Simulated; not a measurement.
## Field-gradient calculation, with input and output: SiO$_{2}$ (part 1 of 2)

SiO$_{2}$ (I-42m, 24 atoms in the cell), computed with DFT, PBE, plane waves, PAW, no spin polarisation.

The structure derives from a Materials Project entry. Figures and captions count atoms from 1; the log counts them from 0 in places.

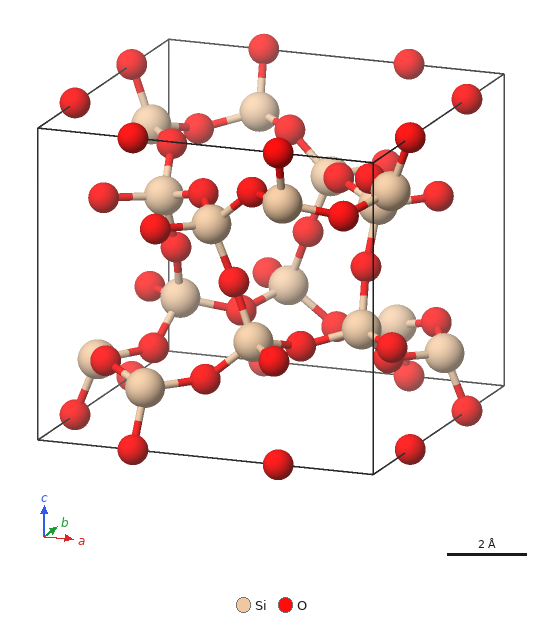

Fig. 1: The structure (ball-and-stick view of the cell 2 times as large as that of the calculation, set on its symmetry axes, seen slightly off an axis). Near neighbours in the crystal (not all of them lie inside the picture): Si has 4 O at 1.61 to 1.62 Å; O has 2 Si at 1.61 to 1.62 Å.

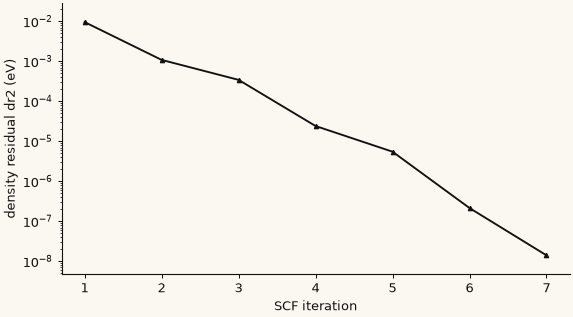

Fig. 2: Convergence of the self-consistent field: density residual dr2 against the SCF iteration. The residual falls at every step.

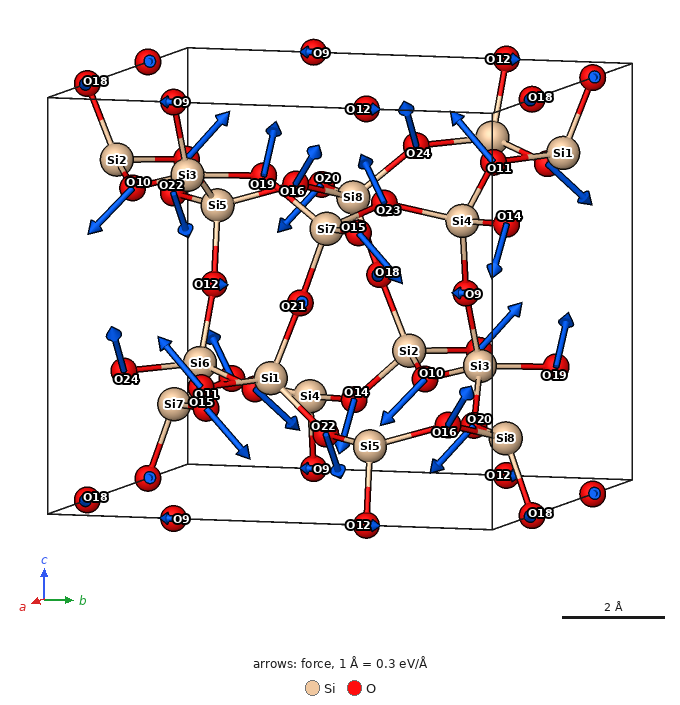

Fig. 3: Forces on the atoms as blue arrows (ball-and-stick view of the cell 2 times as large as that of the calculation, set on its symmetry axes, seen slightly off an axis; atoms are numbered from 1 in the order of the input). The largest act on O10, O11, O13, O14, O15, O16 and 6 more (0.40 eV/Å). The geometry is not a stationary point of this energy.

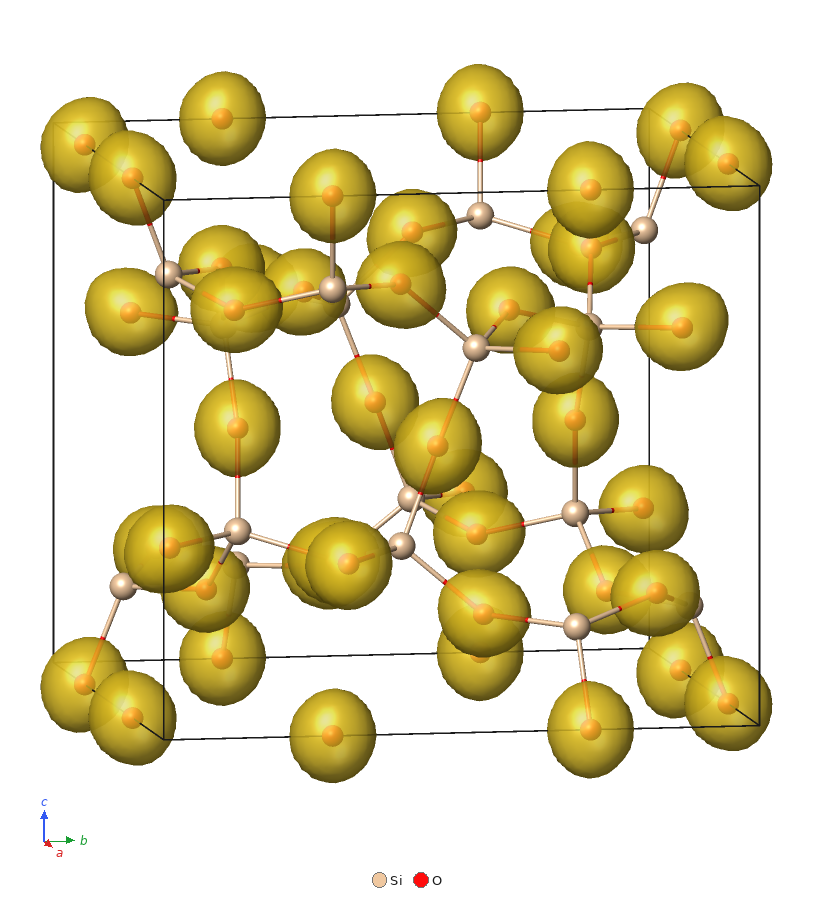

Fig. 4: Isosurface of the valence pseudo-density at 1.5 e/Å³ (yellow), seen slightly off an axis. Sticks mark near contacts. The outline is the cell set on symmetry axes. At this value the density breaks into separate islands; it holds about 50 % of the electrons treated as valence. It is pinched off along the Si–O (1.61 Å) contacts. On the grid the lowest density along these lines, outside the cores, is 1 e/Å³ (Si–O, 1.61 Å). The fields are those of the smooth PAW valence density.

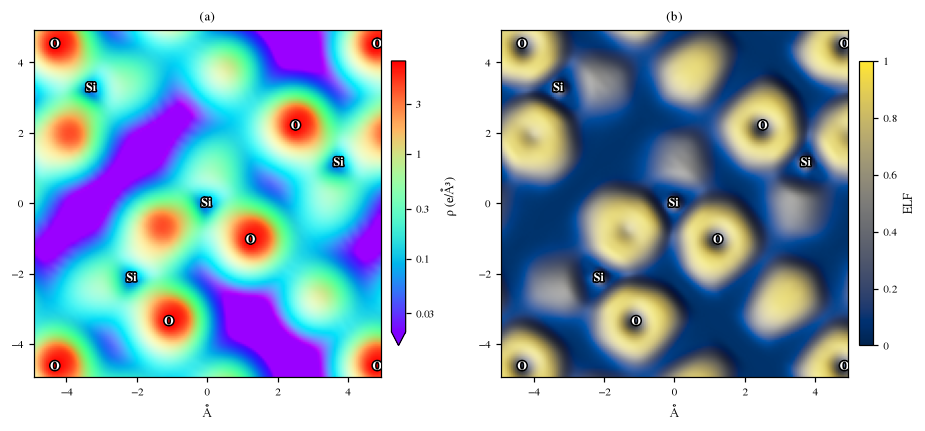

Fig. 5: (a) valence pseudo-density; (b) electron localisation function on the (001) plane of the conventional cell. The section cuts through Si and O sites. Si–O (1.62 Å): ρ is about 1.2 e/Å³ halfway; the ELF peaks at about 0.85 between the atoms (a polar covalent bond). Away from the nuclei the density in this plane falls to 0.004 e/Å³ at its lowest.

The input that produced these results follows, with the program's output.

Input file:
```yaml
crystal:
  lattice:
    - [-4.5798011975, 4.5798011975, 4.1155784219]
    - [4.5798011975, -4.5798011975, 4.1155784219]
    - [4.5798011975, 4.5798011975, -4.1155784219]
  atoms:
    - { symbol: Si, position: [0.75543276, 0.11319685, 0.23211066] }
    - { symbol: Si, position: [0.88108619, 0.5233221, 0.76788934] }
    - { symbol: Si, position: [0.11319685, 0.75543276, 0.23211066] }
    - { symbol: Si, position: [0.4766779, 0.24456724, 0.35776409] }
    - { symbol: Si, position: [0.88680315, 0.11891381, 0.64223591] }
    - { symbol: Si, position: [0.5233221, 0.88108619, 0.76788934] }
    - { symbol: Si, position: [0.24456724, 0.4766779, 0.35776409] }
    - { symbol: Si, position: [0.11891381, 0.88680315, 0.64223591] }
    - { symbol: O, position: [0.28333307, 0.0, 0.28333307] }
    - { symbol: O, position: [0.9167487, 0.62593563, 0.0] }
    - { symbol: O, position: [0.63068491, 0.2378251, 0.25333888] }
    - { symbol: O, position: [0.71666693, 0.0, 0.71666693] }
    - { symbol: O, position: [0.62593563, 0.9167487, 0.0] }
    - { symbol: O, position: [0.62265397, 0.36931509, 0.60714019] }
    - { symbol: O, position: [0.36931509, 0.62265397, 0.60714019] }
    - { symbol: O, position: [0.0832513, 0.0832513, 0.70918693] }
    - { symbol: O, position: [0.98448622, 0.37734603, 0.74666112] }
    - { symbol: O, position: [0.0, 0.71666693, 0.71666693] }
    - { symbol: O, position: [0.2378251, 0.63068491, 0.25333888] }
    - { symbol: O, position: [0.01551378, 0.7621749, 0.39285981] }
    - { symbol: O, position: [0.0, 0.28333307, 0.28333307] }
    - { symbol: O, position: [0.7621749, 0.01551378, 0.39285981] }
    - { symbol: O, position: [0.37406437, 0.37406437, 0.29081307] }
    - { symbol: O, position: [0.37734603, 0.98448622, 0.74666112] }
kpoints:
  mp_grid: { grid: [4, 4, 4] }
scf:
  occupations: { method: fermi_dirac, width: 0.02 }
  mixing: { preconditioner: resta }
hamiltonian:
  xc: pbe
  pseudopotentials: { kind: paw }
output:
  forces: true
  stress: true
  populations: true
  efg: { quadrupole_moments_barn: { O: -0.02558 }, contact_densities: true }
  write_density: true
  write_potential: true
  elf: true
  volumetric_format: npy
basis:
  ecutrho_ratio: 9
```

Command:
```bash
dft run input.yaml --threads 1 --pin off --max-ram 2560MiB --backend cpu --events-out ev --progress --plain --runs-dir out
```

What the program printed:
```
Engine: dft, aarch64-unknown-linux-gnu
Pseudopotentials: kind: paw
Pseudopotential: Si, paw, valence charge 4, recommended cutoff 420 eV (normal), Si.paw
Pseudopotential: O, paw, valence charge 6, recommended cutoff 420 eV (normal), O.paw
Functional definition: PBE
  parameter kappa = 0.804
  parameter beta = 0.06672455060314922
  exchange = pbe_x(kappa = kappa, mu = beta*pi^2/3)
  correlation = pbe_c(beta = beta)
Crystal: 24 atoms, lattice volume = 345.290 Å³
Basis set: ecut = 420 eV, 6729 PW (Γ), exchange–correlation on 160×160×160 points (8 copies of the dense FFT grid, shifted against one another)
Bands: 88, of which v1, the nominal top of the filled ones, is band 64 counted from 1 (63 counted from 0)
Symmetry: 8 space group operations
Space group: I-42m (ITA 121), of the structure as read, at distance tolerance 7.0e-5 Å
k-points: 13 of 64 (time reversal used)
Non-local potential: Si, projectors of the file, l = 0: 2, l = 1: 2, l = 2: 2
Non-local potential: O, projectors of the file, l = 0: 2, l = 1: 2, l = 2: 1
PAW form: soft (Blöchl's): semilocal exchange-correlation on the pseudo side does not see the compensation charge
PAW one-centre angular grid: Si, 110 points (default); XC on 64 Gauss nodes
PAW one-centre angular grid: O, 110 points (default); XC on 64 Gauss nodes
Initial density: superposition of atomic densities (neutral atoms: chi_scale 0, normalization atom), corrected by the library's trained network
Initial wavefunctions: pseudopotential atomic-orbital guess
Functional: x = pbe(κ = 0.804, μ = 0.2195149727645171), c = pbe(β = 0.06672455060314922)
SCF iter   1: F=—  HF=-14191.974072 eV  |F-HF|=—  |Δ(HF+E_count)|=         —  Δρ=1.89e-3  dr2=9.62e-3  ethr=1.77e-3  ⟨swp⟩=7.2  Hψ=5886  notcnv=0  defer=82
preconditioner: resta → Resta (q_TF=auto, 2.312 Å⁻¹)  ε∞=2.8, the Penn estimate 2.8297557735434666  [insulator: Δε(μ)=5.813 eV  Ē_g=16.714 eV  σ=0.020 eV  W_gap=1.00  ℏωp=22.6 eV]
SCF iter   2: F=—  HF=-14191.974022 eV  |F-HF|=—  |Δ(HF+E_count)|=   5.01e-5  Δρ=7.78e-4  dr2=1.09e-3  ethr=7.51e-6  ⟨swp⟩=2.4  Hψ=2036  notcnv=0  defer=235
SCF iter   3: F=—  HF=-14191.974842 eV  |F-HF|=—  |Δ(HF+E_count)|=   8.20e-4  Δρ=3.58e-4  dr2=3.45e-4  ethr=8.49e-7  ⟨swp⟩=2.0  Hψ=1404  notcnv=0  defer=235
SCF iter   4: F=—  HF=-14191.975031 eV  |F-HF|=—  |Δ(HF+E_count)|=   1.89e-4  Δρ=8.07e-5  dr2=2.42e-5  ethr=2.70e-7  ⟨swp⟩=2.0  Hψ=1587  notcnv=0  defer=235
SCF iter   5: F=—  HF=-14191.974904 eV  |F-HF|=—  |Δ(HF+E_count)|=   1.28e-4  Δρ=4.26e-5  dr2=5.51e-6  ethr=1.89e-8  ⟨swp⟩=2.0  Hψ=1696  notcnv=0  defer=235
SCF iter   6: F=—  HF=-14191.974899 eV  |F-HF|=—  |Δ(HF+E_count)|=   4.55e-6  Δρ=6.99e-6  dr2=2.15e-7  ethr=4.30e-9  ⟨swp⟩=2.0  Hψ=1624  notcnv=0  defer=235
SCF iter   7: F=-14191.974899 eV  HF=-14191.974899 eV  |F-HF|=2.44e-8  |Δ(HF+E_count)|=   3.71e-7  Δρ=1.79e-6  dr2=1.41e-8  ethr=7.81e-11  ⟨swp⟩=19.0  Hψ=9857  notcnv=0
SCF 1 converged in 7 iterations: F = -14191.974899 eV  dr2 = 1.41e-8
  greatest PAW one-centre occupation: 0.863 electrons in one spin orbital (limit 2), on the O atom at site 23 (counted from 0), in its partial waves of l = 0
WARN: The input density's exchange-correlation potential varies sharply where the density is thin. Do not read a vacuum level from v_tot or v_xc, or from such a field of the output density. On a cell that repeats whose density bears no net charge and no dipole along the vacuum's axis use v_es (v_loc + v_h of the components); under efield.dipole_correction with no amplitude use v_es + v_field, which holds any external_charges[].barrier, or the levels of the report's work_function block, which leave it out; under a non-zero efield.amplitude the vacuum is tilted and has no level; on a cell that repeats and bears such a dipole with no correction it is tilted too, and efield.dipole_correction with no amplitude gives each side of its ramp a level where efield: is served; in a cell that repeats whose density bears a net charge (total_charge, or a fill off its count) it is curved and has none; of a slab under crystal.periodic whose density bears no net charge use v_es, which has a level on each side, short of where the two are joined; of another it falls or rises all the way out and has none; of a slab beside external_charges read slab_vacuum_level instead, which it has where they leave it neutral. The grid or the basis barely resolves most such structure, and the values can differ between equally converged runs; as a rule a tighter scf.convergence.dr2_threshold does not remove it. Where the density itself ripples (under the LDA too) a higher basis.ecutwfc lessens it. The files hold the spikes' plane waves up to the density's cutoff. Files: v_tot and the like, and their columns of v_z.tsv (output.write_potential); v_xc and the like, and their columns of v_comp_z.tsv (output.write_potential_components); where files of the output density stand in their place, no point of their own thin density is over the threshold below, and this is of outcome.potential() and, of a run that writes arrays (npy), the arrays of these names. Measured: with its Gaussian average of σ = 0.25 Å subtracted twice, the exchange-correlation potential is over 0.1 eV at 1567 of the grid points where the equally averaged density (valence and model cores) is under 1e-3 e/Å³, and 2.43 eV at the most among them, at an averaged density of 5.1e-4 e/Å³. See output.write_potential in the manual, Limitations
SCF converged after 7 iterations
Free energy (F): -14191.974899 eV
Harris-Foulkes:  -14191.974899 eV  (|F-HF|=2.44e-8)
Internal energy: -14191.974899 eV  (E = F + TS)
E sigma→0 (E₀):  -14191.974899 eV
Fermi energy:    4.123730 eV
--- Per-component energies (eV) ---
  E_band       = -719.583383
  E_kinetic    = 3224.388755
  E_local      = -9513.815083  (includes V_loc(G=0)·N_el)
  E_nonlocal   = 962.692476
  E_hartree    = 3559.420316
  E_xc         = -1635.348939
  E_vxc        = -1898.329129  (∫ρ·V_xc dr)
  E_paw        = -6650.546822  (= ΣΔE_a)
  E_vpaw       = -613.362551  (= ΣTr[D̂ρ^β])
  E_aug_tail   = 0.000749  (compensation charges beyond the density's cutoff)
  E_ewald      = -4138.766352
  E_smearing   = -0.000000  (= −TS)
  E_closure    = -0.000000  (closes the sum)
  Σ components = -14191.974899   (vs F -14191.974899, Δ=0.00e0)
--- Forces (eV/Å), atoms counted from 1 ---
  atom   1  Si     0.07117084     0.01270443    -0.00737172
  atom   2  Si    -0.07117084    -0.01270443    -0.00737172
  atom   3  Si     0.01270443     0.07117084    -0.00737172
  atom   4  Si    -0.01270443     0.07117084     0.00737172
  atom   5  Si     0.01270443    -0.07117084     0.00737172
  atom   6  Si    -0.01270443    -0.07117084    -0.00737172
  atom   7  Si     0.07117084    -0.01270443     0.00737172
  atom   8  Si    -0.07117084     0.01270443     0.00737172
  atom   9  O      0.00000000    -0.09301050     0.00000000
  atom  10  O      0.21378489    -0.21378489    -0.26506802
  atom  11  O     -0.00851683    -0.27377852     0.29807618
  atom  12  O      0.00000000     0.09301050    -0.00000000
  atom  13  O     -0.21378489     0.21378489    -0.26506802
  atom  14  O      0.27377852    -0.00851683    -0.29807618
  atom  15  O     -0.00851683     0.27377852    -0.29807618
  atom  16  O      0.21378489     0.21378489     0.26506802
  atom  17  O      0.00851683     0.27377852     0.29807618
  atom  18  O      0.09301050     0.00000000     0.00000000
  atom  19  O     -0.27377852    -0.00851683     0.29807618
  atom  20  O      0.00851683    -0.27377852    -0.29807618
  atom  21  O     -0.09301050     0.00000000     0.00000000
  atom  22  O     -0.27377852     0.00851683    -0.29807618
  atom  23  O     -0.21378489    -0.21378489     0.26506802
  atom  24  O      0.27377852     0.00851683     0.29807618
  max |Σ_I F_I| component: 8.33e-17 eV/Å
--- Stress (GPa, compression-positive) ---
        4.640884      -0.000000       0.000000
       -0.000000       4.640884       0.000000
        0.000000       0.000000       4.653163
  P = ⅓ Tr σ = 4.6450 GPa (46.450 kbar)
```

Time and hardware: the run behind this (24 atoms in its input) took 63 s (wall time) on one thread of Arm Neoverse V1. The host was shared, so the time is rough. The program was a development build.
